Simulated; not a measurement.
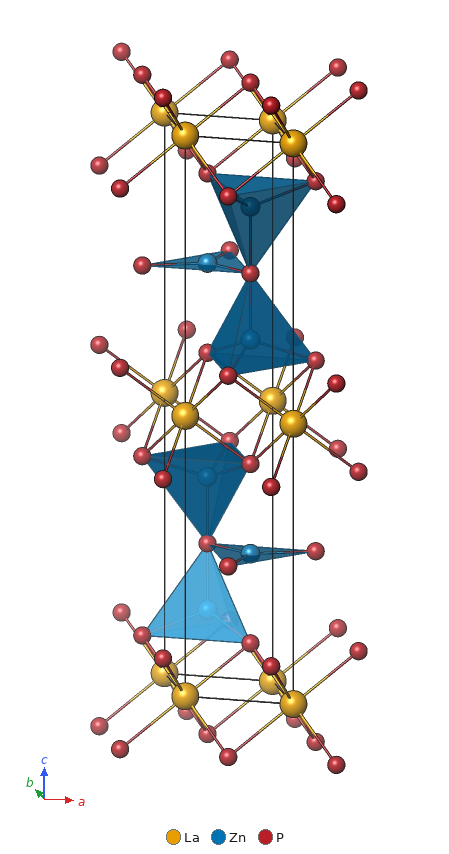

The crystal in a polyhedral representation, seen slightly off an axis. The parallelepiped is the conventional unit cell. A few atoms beyond the faces are included.

LaZn₃P₃, space group P6_3/mmc (No. 194), a = 4.048 Å, b = 4.048 Å, c = 20.193 Å, α = 90.00°, β = 90.00°, γ = 120.00°. The cell started as a structure listed in the Materials Project. Earlier steps of the study may have refined or changed the cell and positions. The program was used for an electronic-structure calculation on it.

This one geometry was computed with an electronic-structure code (DFT, plane waves, PAW) at five levels of theory: PBE0, HSE06, PBE with spin-orbit coupling, r2SCAN and PBE. It was relaxed beforehand with r2SCAN.

### How does the band gap change with the level of theory?

PBE with spin-orbit coupling: a gap of 0.18 eV, indirect; PBE: a gap of 0.20 eV, indirect; r2SCAN: a gap of 0.37 eV, indirect; HSE06: a gap of 0.63 eV, indirect; PBE0: a gap of 1.27 eV, indirect.

### Collect the results in a table.

| level | cutoff (eV) | k-mesh of the run's cell | gap (eV) | pressure (GPa) |
| --- | --- | --- | --- | --- |
| PBE0 | 420 | 6×6×2 | 1.27 | 0.7 |
| HSE06 | 420 | 6×6×2 | 0.63 | 0.9 |
| PBE with spin-orbit coupling | 420 | 12×12×2 | 0.18 | 1.1 |
| r2SCAN | 500 | 12×12×2 | 0.37 | 0.0 |
| PBE | 420 | 12×12×2 | 0.20 | 1.1 |

Gaps are taken on the k-mesh or band path of each run.

Timing: 5 timed runs behind this (inputs of 14 atoms) took 27 s to 4.8 min of wall time each (median 30 s), on one NVIDIA H100 GPU, with 2 threads of AMD EPYC 7R13 (Zen 3). Among them: PBE band structure, 28 s; r2SCAN single point, 30 s; PBE0 single point, 4.1 min; HSE06 single point, 4.8 min. Each time covers all that its run computed. The hosts were shared with other jobs. The program was a development build.
